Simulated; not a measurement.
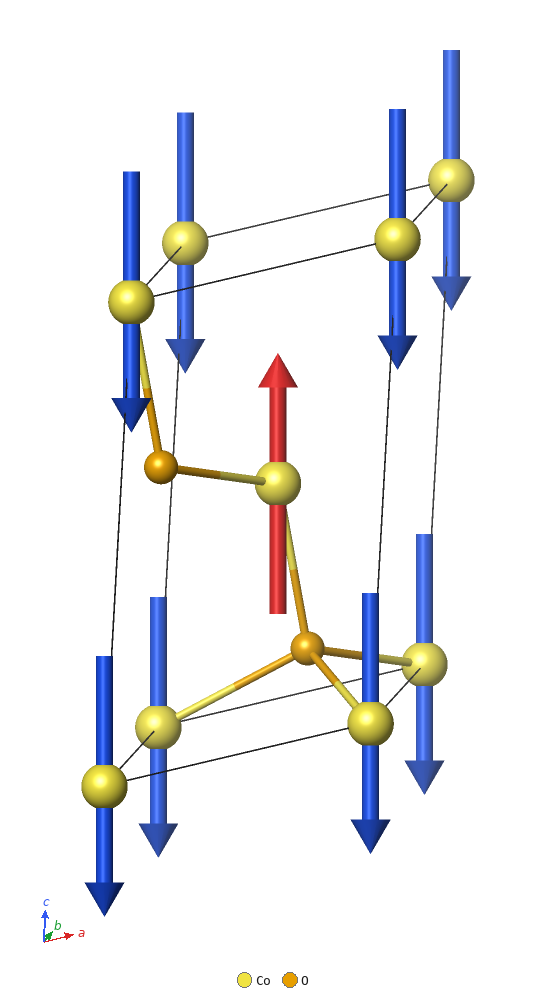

Shown here is a ball-and-stick view of the crystal, taken slightly off an axis. Lines trace the edges of the cell (the run's own, in a reduced setting). Arrows are the site magnetic moments above 0.25 μB (those induced on non-metal atoms are left out); longer means larger, and red and blue are up and down (without spin-orbit coupling the axis itself is arbitrary).

This is the state reached for CoO. Electronic-structure method: unnamed code, DFT PBE, scalar-relativistic, plane waves, PAW. Parameters: a plane-wave cutoff of 420 eV, k-points about 0.15 Å⁻¹ apart, Gaussian smearing of 0.01 eV, collinear spins.

Describe the spin arrangement.

Antiferromagnetic (within this cell). Site moments: 1 Co +2.1 μB and 1 Co −2.1 μB. The net spin moment of the whole cell is 0.0 μB.

Its origin is a structure listed in the Materials Project. Earlier steps of the study may have refined or changed the cell and positions. The program was used for an electronic-structure calculation on it.

Timing: the PBE single point behind this (4 atoms in its input) needed 2.6 min of wall time on one thread of Arm Neoverse V1. Launch command: `dft run input.yaml --threads 1 --pin off --max-ram 2560MiB --backend cpu --events-out ev --progress --plain --runs-dir out`. The host was shared, so the time is rough. The program was a development build.
